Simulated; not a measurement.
System: a slab of MoTe2, 12 atoms in the cell.

```cif
data_structure
_symmetry_space_group_name_H-M 'P 1'
_symmetry_Int_Tables_number 1
_cell_length_a 3.5614
_cell_length_b 3.5614
_cell_length_c 38.9903
_cell_angle_alpha 90.000
_cell_angle_beta 90.000
_cell_angle_gamma 120.000
_cell_volume 428.28
loop_
_atom_site_label
_atom_site_type_symbol
_atom_site_fract_x
_atom_site_fract_y
_atom_site_fract_z
_atom_site_occupancy
Te1 Te 0.33333 0.66667 0.32822 1
Te2 Te 0.33333 0.66667 0.95182 1
Te3 Te 0.66667 0.33333 0.14008 1
Te4 Te 0.66667 0.33333 0.76363 1
Te5 Te 0.66667 0.33333 0.04818 1
Te6 Te 0.66667 0.33333 0.67178 1
Te7 Te 0.33333 0.66667 0.23637 1
Te8 Te 0.33333 0.66667 0.85992 1
Mo1 Mo 0.66667 0.33333 0.28234 1
Mo2 Mo 0.66667 0.33333 0.90586 1
Mo3 Mo 0.33333 0.66667 0.09414 1
Mo4 Mo 0.33333 0.66667 0.71766 1
```

Computed with an electronic-structure code: PBE, built-in PAW, no spin polarisation, no spin-orbit coupling, 9×9×1 k mesh, 420 eV cutoff.

What will the band structure look like? The path is Γ–M–K–Γ.

A semiconductor. The gap along this path is 1.00 eV and direct: both edges lie at K. The top valence level at K is a single band, not degenerate (spin aside). The next level lies only 0.03 eV lower. The top valence band spans 0.9 eV and the lowest conduction band 2.0 eV. The direct gaps are 2.96 eV at Γ, 1.00 eV at K and 1.67 eV at M.

Spin-orbit coupling is left out, which matters for Te and Mo. The spacing between the layers, which shifts such gaps, was taken as given. LDA, GGA and most meta-GGA functionals understate gaps.

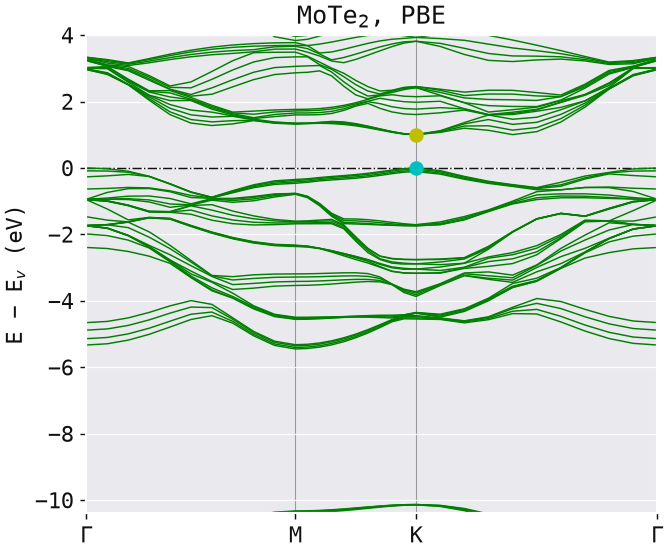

Band structure. Energies are counted from the top of the valence band.

Run time: a run of the PBE band structure behind this (12 atoms in its input) took 2.5 min (wall time) on 4 threads of AMD EPYC 7R43 (Zen 3), with a peak memory of 2.9 GiB. Command: `dft run input.yaml --threads 4 --pin off --max-ram 11264MiB --backend cpu --events-out ev --progress --plain --runs-dir out`. The host was shared, and the program was a development build.
